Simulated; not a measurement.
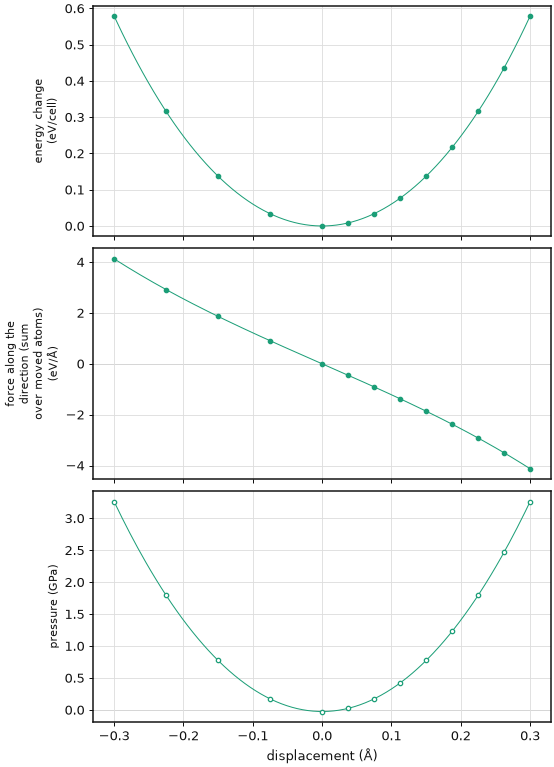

Method: all atoms of one element of a crystal moved along a line, all else fixed, by plane-wave density functional theory with PAW datasets, free energies less that of the undisturbed cell, pressure positive in compression; scalar-relativistic. Level: r2SCAN, no spin polarisation.

- wave cutoff: 500 eV
- k mesh: 6×6×4
- occupations: Gaussian
- smearing width: 0.05 eV
- k shift: (0, 0, 0) (mesh steps)
- start: relaxed
- moved element: Zn
- direction: (0.7071, −0.7071, 0) (Cartesian unit vector)

Starting cell:
```xyz
4
Lattice="3.8067 0.0000 0.0000 -1.9034 3.2967 0.0000 0.0000 0.0000 6.2457" Properties=species:S:1:pos:R:3 pbc="T T T"
Zn    0.0000    2.1978    0.0337
Zn    1.9034    1.0989    3.1565
S     0.0000    2.1978    2.3710
S     1.9034    1.0989    5.4938
```

**Figure.** Energy change, force along the direction (sum over moved atoms) and pressure against displacement for ZnS, space group P6_3mc (No. 186).

The points at displacement −0.225, −0.075, 0.15 and 0.3 follow from computed ones by symmetry.

The energy rises on both sides of the starting structure, which is therefore the lowest of these points. The energy change is 0.5788 eV/cell at displacement −0.3000 Å and 0.5788 eV/cell at 0.3000 Å; the lowest computed point is at displacement 0.0000 Å (0.0000 eV/cell). The force along the direction (sum over moved atoms) falls from 4.13 eV/Å at displacement −0.3000 Å to −4.13 eV/Å at 0.3000 Å, and changes sign near 0.000 Å. The pressure goes from 3.262 GPa at displacement −0.3000 Å to 3.262 GPa at 0.3000 Å, not monotonically, with a low of −0.025 GPa at 0.0000 Å. The harmonic force constant k (E = k x²/2 near the start) is 12 eV/Å².

Time and hardware: 9 of the runs behind this (r2SCAN single point; inputs of 4 atoms) needed 7.4 to 33 s of wall time each (median 23 s), on one thread of Intel Xeon at 2.7 GHz. Launch command: `dft run input.yaml --threads 1 --pin off --max-ram 2560MiB --backend cpu --events-out ev --progress --plain --runs-dir out`. The hosts were shared with other jobs. The program was a development build.
